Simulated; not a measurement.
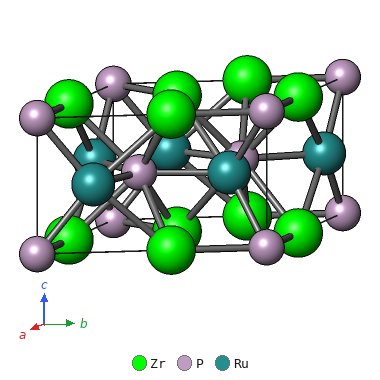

The system is ZrPRu (P-62m, No. 189; 9 atoms in the cell); the picture shows the reference structure. The energy is mapped over the lattice constants a and c of the conventional cell. The first coordinate is: lattice constant a (and b); the second: lattice constant c. Nothing is relaxed (fractional coordinates fixed). The grid has 11 × 11 points. Points are written as (first, second). Energies are in meV/atom, from the lowest grid point. Method: DFT LDA, scalar-relativistic, plane waves, PAW. Settings: cutoff 420 eV, k-mesh 9×9×10 in the order of the run's cell vectors, gaussian smearing 0.15 eV, no spin polarisation.

Its coordinates:

```xyz
9
Lattice="6.3705 0.0000 0.0000 -3.1853 5.5170 0.0000 0.0000 0.0000 3.7528" Properties=species:S:1:pos:R:3 pbc="T T T"
Zr    1.3249    2.2948    0.0000
Zr    3.7207    0.0000    0.0000
Zr   -1.8604    3.2223    0.0000
P     3.1853    1.8390    1.8764
P     0.0000    3.6780    1.8764
P     0.0000    0.0000    0.0000
Ru    2.4074    4.1698    1.8764
Ru    1.5557    0.0000    1.8764
Ru   -0.7778    1.3472    1.8764
```

Range: lattice constant a (and b) from 5.925 to 6.816 Å; lattice constant c from 3.453 to 4.053 Å.

**Predict the map.**

The lowest grid point is at (6.371 Å, 3.753 Å). No other kind of well shows on this grid. The highest grid point, (5.925 Å, 3.453 Å), lies 692 meV/atom above the lowest. Round the minimum the valley is strongly tilted: raising lattice constant a (and b) shifts the best value of lattice constant c downwards (coupling k₁₂/√(k₁₁k₂₂) about 0.6).

```csv
"lattice constant c ↓, lattice constant a (and b) →",5.925,6.014,6.103,6.192,6.281,6.371,6.460,6.549,6.638,6.727,6.816
4.053,211,136,89,68,69,89,128,181,248,326,415
3.993,213,130,76,48,43,59,92,141,204,279,364
3.933,222,131,70,36,24,34,62,106,165,235,316
3.873,241,141,72,30,12,15,38,77,130,196,274
3.813,269,160,82,32,7,4,20,53,102,163,236
3.753,307,189,102,43,10,0,10,37,79,136,203
3.693,357,228,132,64,23,4,7,27,64,114,176
3.633,420,279,172,95,44,18,13,26,56,99,154
3.573,496,343,224,137,77,42,28,33,55,90,138
3.513,586,420,290,191,121,76,53,49,62,89,129
3.453,692,512,369,258,177,121,87,73,77,96,128
```

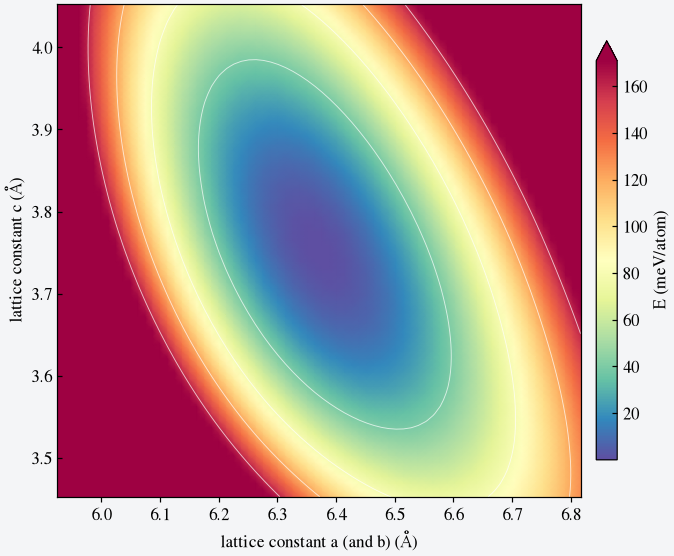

The picture shows a smooth colour map with a few white contour lines, one colour for all values above the top of the scale. Between grid points the surface is interpolated.

Each point was launched as `dft run input.yaml --threads 4 --pin off --max-ram 8192MiB --backend cpu --events-out ev --progress --plain --runs-dir out`. The whole map (121 points run) took 13 min on 4 threads of Intel(R) Xeon(R) 6975P-C (Granite Rapids), on a shared host.
